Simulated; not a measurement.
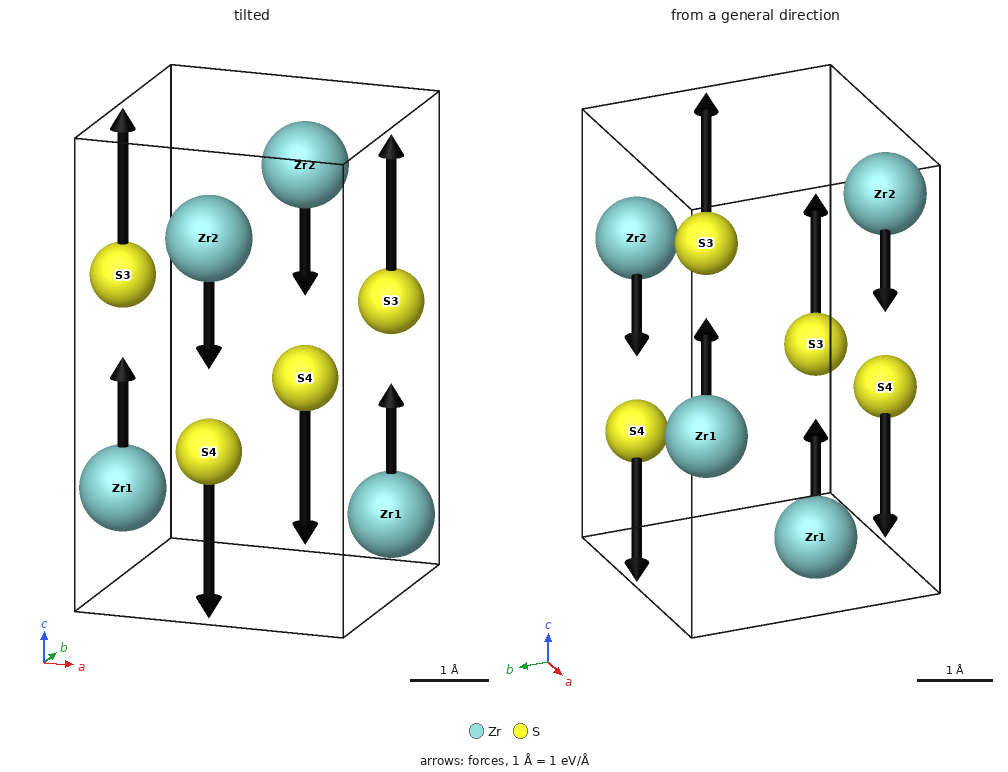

The figure gives a spheres-only picture of the atoms, viewed slightly off an axis and from a general direction. Thin lines show the simulation cell, with boundary atoms drawn in all their periodic places. The arrows are the computed forces on the atoms.

System: ZrS. Computational set-up: DFT PBE, scalar-relativistic, plane waves, PAW, plane-wave cutoff 420 eV, a 12×12×8 sampling of the Brillouin zone, Gaussian smearing of 0.1 eV, no spin polarisation.

Q: Are the atoms in equilibrium?

A: No. The atoms still feel forces of up to about 1.8 eV/Å, far above a usual threshold of 0.01 to 0.03 eV/Å.

Q: Find the atom with the largest force.

A: S3 and S4, about 1.8 eV/Å.

Q: Mean force by element?

A: Mean magnitudes: about Zr 1.2 eV/Å, S 1.8 eV/Å.

Starting structure: a structure as deposited in the Crystallography Open Database. The cell was then strained or its atoms displaced on purpose. The program was used for an electronic-structure calculation on it.

Timing: the PBE single point behind this (4 atoms in its input) took 6.3 s (wall time) on one thread (processor not recorded). The program was a development build.
